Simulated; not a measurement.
**Single-point calculation of Nb2N**

System: Nb2N (P-3m1, 6 atoms in the cell).
Method: DFT PBEsol, scalar-relativistic, plane waves, PAW, PAW set soft_1, no spin polarisation.

The structure derives from a Materials Project entry. Figures and captions count atoms from 1; the log counts them from 0 in places.

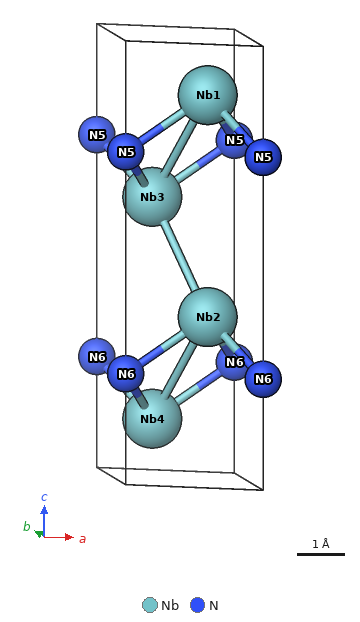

Fig. 1: The structure (ball-and-stick view of the reduced cell, seen slightly off an axis; atoms are numbered from 1 in the order of the input). An atom can appear more than once, as a periodic image. Near neighbours in the periodic cell (some may lie outside the picture): Nb has 3 N at 2.15 Å and 12 Nb at 2.97 to 3.11 Å; N has 6 Nb at 2.15 Å.

The input
```yaml
crystal:
  lattice:
    - [-3.1142000199, 0.0, 0.0]
    - [-1.55710001, -2.6969763297, 0.0]
    - [0.0, 0.0, 9.5985939024]
  atoms:
    - { symbol: Nb, position: [0.6666666667, 0.6666666667, 0.1269376506] }
    - { symbol: Nb, position: [0.6666666667, 0.6666666667, 0.6269376506] }
    - { symbol: Nb, position: [0.3333333333, 0.3333333333, 0.3730623494] }
    - { symbol: Nb, position: [0.3333333333, 0.3333333333, 0.8730623494] }
    - { symbol: "N", position: [1.0, 0.0, 0.25] }
    - { symbol: "N", position: [1.0, 0.0, 0.75] }
basis:
  ecutwfc: 520.0
kpoints:
  mp_grid: { grid: [14, 14, 4] }
hamiltonian:
  xc: pbesol
  pseudopotentials: { kind: paw, paw: { folder: soft_1 } }
scf:
  occupations: { method: gaussian, width: 0.15 }
output:
  forces: true
  stress: true
  eigenvalues: true
  write_density: true
  write_potential: true
  elf: true
  volumetric_format: npy
```

Launch command:
```bash
dft run input.yaml --threads 4 --pin off --max-ram 8192MiB --backend cpu --events-out ev --progress --plain --runs-dir out
```

Output
```
Warning: [file] the record states the generating functional pbe (its physics header spells it `PBE`), which answers neither for hamiltonian.xc's functional nor for the pbesol family's — results may be inconsistent (PPs are generated against a specific XC)
Warning: [file] the record states the generating functional pbe (its physics header spells it `PBE`), which answers neither for hamiltonian.xc's functional nor for the pbesol family's — results may be inconsistent (PPs are generated against a specific XC)
Engine: dft, aarch64-unknown-linux-gnu
Pseudopotentials: kind: paw
Pseudopotential: Nb, paw, valence charge 13, recommended cutoff 420 eV (normal), [file]
Pseudopotential: N, paw, valence charge 5, recommended cutoff 420 eV (normal), [file]
Functional definition: PBEsol
  exchange = pbesol_x
  correlation = pbesol_c
Crystal: 6 atoms, lattice volume = 80.618 Å³
Basis set: ecut = 520 eV, 2165 PW (Γ), exchange–correlation on 48×48×144 points (8 copies of the dense FFT grid, shifted against one another)
Bands: 38, of which v1, the nominal top of the filled ones, is band 31 counted from 1 (30 counted from 0)
Symmetry: 24 space group operations
Space group: P-3m1 (ITA 164), of the structure as read, at distance tolerance 4.3e-5 Å
k-points: 88 of 784
Non-local potential: Nb, projectors of the file, l = 0: 3, l = 1: 2, l = 2: 2, l = 3: 1
Non-local potential: N, projectors of the file, l = 0: 2, l = 1: 2, l = 2: 1
PAW form: soft (Blöchl's): semilocal exchange-correlation on the pseudo side does not see the compensation charge
PAW frozen core: Nb, regenerated for the run's functional, and the local potential with it (the file was generated under x = pbe(κ = 0.804, μ = 0.2195149727645171), c = pbe(β = 0.06672455060314922))
PAW frozen core: N, regenerated for the run's functional, and the local potential with it (the file was generated under x = pbe(κ = 0.804, μ = 0.2195149727645171), c = pbe(β = 0.06672455060314922))
PAW one-centre angular grid: Nb, 590 points (default); XC on 64 Gauss nodes
PAW one-centre angular grid: N, 110 points (default); XC on 64 Gauss nodes
Initial density: superposition of atomic densities (chi_scale 0.1, normalization cell, long waves kept (reshape's long-wave potential 0.06 eV rms))
Initial wavefunctions: pseudopotential atomic-orbital guess
Functional: x = pbesol(κ = 0.804, μ = 0.12345679012345678), c = pbesol(β = 0.046)
SCF iter   1: F=—  HF=-18747.016236 eV  |F-HF|=—  |Δ(HF+E_count)|=         —  Δρ=7.84e-2  dr2=7.53e0  ethr=3.10e-3  ⟨swp⟩=4.7  Hψ=12629  notcnv=0
preconditioner: auto → Kerker (q_TF=auto, 2.611 Å⁻¹)  [metal: Δε(μ)=0.017 eV  Ē_g=7.683 eV  σ=0.150 eV  W_gap=0.06  n_scr=24 (ndim 8)  ℏωp=22.7 eV  f_vac=0.000  D(μ)=2.21/eV (n_scr^D=6)]
SCF iter   2: F=—  HF=-18745.400924 eV  |F-HF|=—  |Δ(HF+E_count)|=    1.62e0  Δρ=4.63e-2  dr2=2.83e0  ethr=3.10e-3  ⟨swp⟩=2.8  Hψ=6506  notcnv=0  defer=127
SCF iter   3: F=—  HF=-18744.631691 eV  |F-HF|=—  |Δ(HF+E_count)|=   7.69e-1  Δρ=1.75e-2  dr2=2.83e-1  ethr=3.10e-3  ⟨swp⟩=2.8  Hψ=5082  notcnv=0  defer=127
SCF iter   4: F=—  HF=-18744.555599 eV  |F-HF|=—  |Δ(HF+E_count)|=   7.61e-2  Δρ=3.59e-3  dr2=2.03e-2  ethr=4.56e-4  ⟨swp⟩=2.1  Hψ=5824  notcnv=0  defer=131
SCF iter   5: F=—  HF=-18744.550524 eV  |F-HF|=—  |Δ(HF+E_count)|=   5.07e-3  Δρ=8.48e-4  dr2=8.40e-4  ethr=3.28e-5  ⟨swp⟩=2.0  Hψ=4334  notcnv=0  defer=131
SCF iter   6: F=—  HF=-18744.550320 eV  |F-HF|=—  |Δ(HF+E_count)|=   2.05e-4  Δρ=1.89e-4  dr2=3.20e-5  ethr=1.35e-6  ⟨swp⟩=2.0  Hψ=4391  notcnv=0  defer=131
SCF iter   7: F=—  HF=-18744.550335 eV  |F-HF|=—  |Δ(HF+E_count)|=   1.52e-5  Δρ=3.38e-5  dr2=1.14e-6  ethr=5.16e-8  ⟨swp⟩=2.0  Hψ=4596  notcnv=0  defer=131
SCF iter   8: F=-18744.550334 eV  HF=-18744.550334 eV  |F-HF|=4.08e-8  |Δ(HF+E_count)|=   3.15e-7  Δρ=7.59e-6  dr2=6.23e-8  ethr=1.61e-10  ⟨swp⟩=13.6  Hψ=24100  notcnv=0
SCF 1 converged in 8 iterations: F = -18744.550334 eV  dr2 = 6.23e-8
  greatest PAW one-centre occupation: 0.998 electrons in one spin orbital (limit 2), on the Nb atom at site 3 (counted from 0), in its partial waves of l = 0
SCF converged after 8 iterations
Free energy (F): -18744.550334 eV
Harris-Foulkes:  -18744.550334 eV  (|F-HF|=4.08e-8)
Internal energy: -18744.523078 eV  (E = F + TS)
E sigma→0 (E₀):  -18744.536706 eV
Entropy (-TS):   -0.027256 eV (-4.543 meV/atom)
Fermi energy:    18.567618 eV
--- Per-component energies (eV) ---
  E_band       = -211.664313
  E_kinetic    = 1752.710616
  E_local      = -2907.480912  (includes V_loc(G=0)·N_el)
  E_nonlocal   = 450.310670
  E_hartree    = 980.120504
  E_xc         = -779.435166
  E_vxc        = -954.479882  (∫ρ·V_xc dr)
  E_paw        = -12350.087144  (= ΣΔE_a)
  E_vpaw       = -512.969325  (= ΣTr[D̂ρ^β])
  E_aug_tail   = 0.000025  (compensation charges beyond the density's cutoff)
  E_ewald      = -5891.472706
  E_core_change = 0.811036  (= ΣΔE_core)
  E_smearing   = -0.027256  (= −TS)
  E_closure    = 0.000000  (closes the sum)
  Σ components = -18744.550334   (vs F -18744.550334, Δ=0.00e0)
--- Forces (eV/Å), atoms counted from 1 ---
  atom   1  Nb     0.00000000    -0.00000000    -0.01989616
  atom   2  Nb    -0.00000000     0.00000000    -0.01989616
  atom   3  Nb     0.00000000    -0.00000000     0.01989616
  atom   4  Nb    -0.00000000    -0.00000000     0.01989616
  atom   5  N      0.00000000     0.00000000     0.00000000
  atom   6  N     -0.00000000     0.00000000     0.00000000
  max |Σ_I F_I| component: 4.63e-17 eV/Å
--- Stress (GPa, compression-positive) ---
        0.074761       0.000000       0.000000
        0.000000       0.074761       0.000000
        0.000000       0.000000      -0.073006
  P = ⅓ Tr σ = 0.0255 GPa (0.255 kbar)
--- Band table (eV; the first three rows and the last of 88) ---
  k-point 0: bands = ["-36.7950", "-36.7178", "-36.6738", "-36.5948", "-13.5206", "-13.0710", "-12.7573", "-12.5884", "-12.5884", "-12.5169", "-12.5169", "-12.5026", "-12.5026", "-12.4305", "-12.4305", "-12.2572", "2.2349", "2.4104", "10.8080", "11.0327", "12.4150", "12.4150", "12.5733", "12.5733", "15.3148", "16.5841", "16.7671", "17.4077", "17.4077", "18.1247", "18.1926", "18.1926", "18.6756", "18.6756", "19.3009", "19.8552", "19.8552", "20.4006"]
  k-point 1: bands = ["-36.7879", "-36.7390", "-36.6523", "-36.6022", "-13.4790", "-13.1917", "-12.6292", "-12.5825", "-12.5825", "-12.5406", "-12.5406", "-12.4788", "-12.4788", "-12.4365", "-12.4365", "-12.3062", "2.2603", "2.3844", "10.8403", "10.9990", "12.4368", "12.4368", "12.5486", "12.5486", "15.4363", "16.2137", "17.0830", "17.4907", "17.4907", "17.8819", "18.0242", "18.0242", "18.8457", "18.8457", "19.5764", "19.9728", "19.9728", "20.0830"]
  k-point 2: bands = ["-36.7678", "-36.7678", "-36.6229", "-36.6229", "-13.3610", "-13.3610", "-12.5657", "-12.5657", "-12.5657", "-12.5657", "-12.4536", "-12.4536", "-12.4536", "-12.4536", "-12.4421", "-12.4421", "2.3221", "2.3221", "10.9190", "10.9190", "12.4913", "12.4913", "12.4913", "12.4913", "15.7672", "15.7672", "17.4705", "17.4705", "17.7212", "17.7212", "17.7212", "17.7212", "19.3195", "19.3195", "19.3195", "19.3195", "20.0459", "20.0459"]
  k-point 87: bands = ["-36.6050", "-36.6050", "-36.5933", "-36.5933", "-13.2853", "-13.2853", "-13.1531", "-13.1531", "-13.1265", "-13.1265", "-12.8535", "-12.8535", "-12.5906", "-12.5906", "-12.5348", "-12.5348", "2.6732", "2.6732", "11.7702", "11.7702", "11.9887", "11.9887", "12.8104", "12.8104", "15.9796", "15.9796", "16.5166", "16.5166", "16.7641", "16.7641", "19.4377", "19.4377", "19.8970", "19.8970", "20.1899", "20.1899", "21.8170", "21.8170"]
```

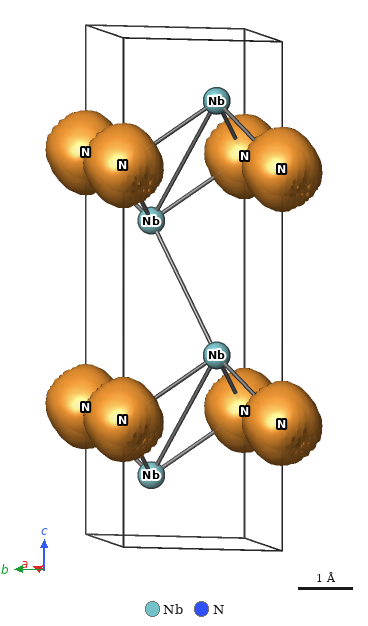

Fig. 2: Isosurface of the ELF at 0.75 (orange), seen at an oblique angle. Core shells and regions of very low density are left out. Sticks mark near contacts. The outline is the calculation cell. Values along the shortest contacts: Nb–N (2.15 Å): the ELF peaks at about 0.80 in the valence shell of N, 0.6 Å from its nucleus, and drops to about 0.20 between the two atoms; no shared pair; the contact is polar. Nb–Nb (2.97 Å): the ELF is about 0.20 at the midpoint; no localised pair between them. Core electrons are frozen (PAW), so the fields are smoothed inside the atomic spheres.

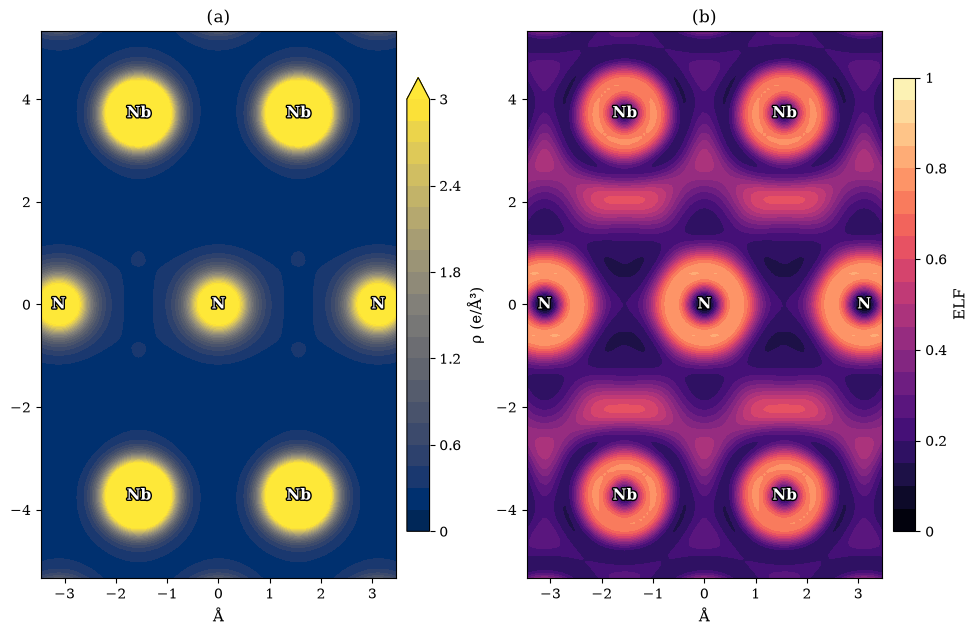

Fig. 3: (a) valence charge density (pseudo); (b) electron localisation function on the (101) plane of the calculation cell. Atoms in the plane: Nb and N. Nb–Nb (3.11 Å): ρ is about 0.22 e/Å³ halfway; the ELF is about 0.20 at the midpoint; no localised pair between them. Away from the nuclei the density in this plane falls to 0.17 e/Å³ at its lowest. The strong features right at Nb lie inside the PAW spheres (semicore, d or f shells) and say nothing about bonding.

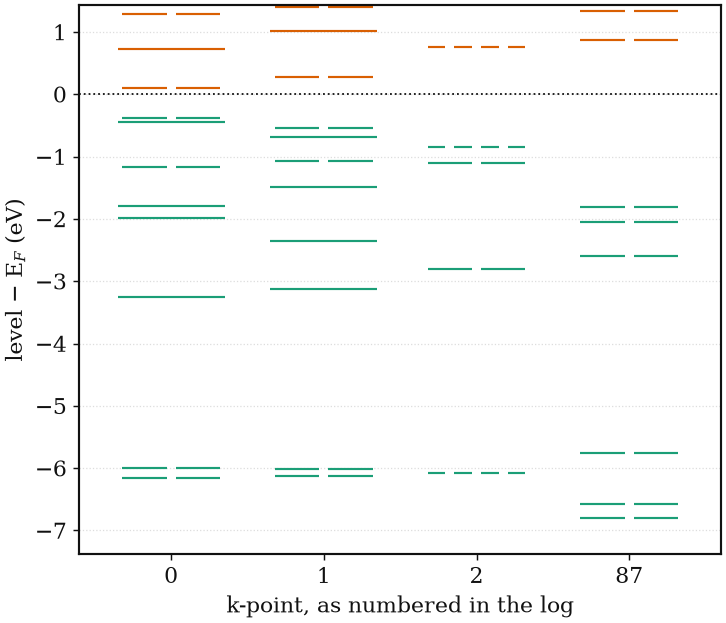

Fig. 4: Kohn–Sham levels near the Fermi level (dotted) at the few k-points that the log prints; levels within 0.02 eV of each other stand side by side. The system is metallic on the full mesh.

Summary

- outcome: converged
- space group (tolerance 0.01 Å): P-3m1 (164)
- electrons treated: 62
- free energy: −18744.5503 eV
- Fermi energy: 18.568 eV
- gap on the k-point mesh: none (metallic)
- pressure: 0.03 GPa
- largest force (length of the vector): 0.020 eV/Å
- hardware: 4 threads of Arm Neoverse V2, 24 GiB of memory available, shared host
- wall time: 5.8 s (CPU time 22 s)
- peak memory: 0.57 GiB

Remarks

Warnings of the run: the PAW datasets were made with another functional.
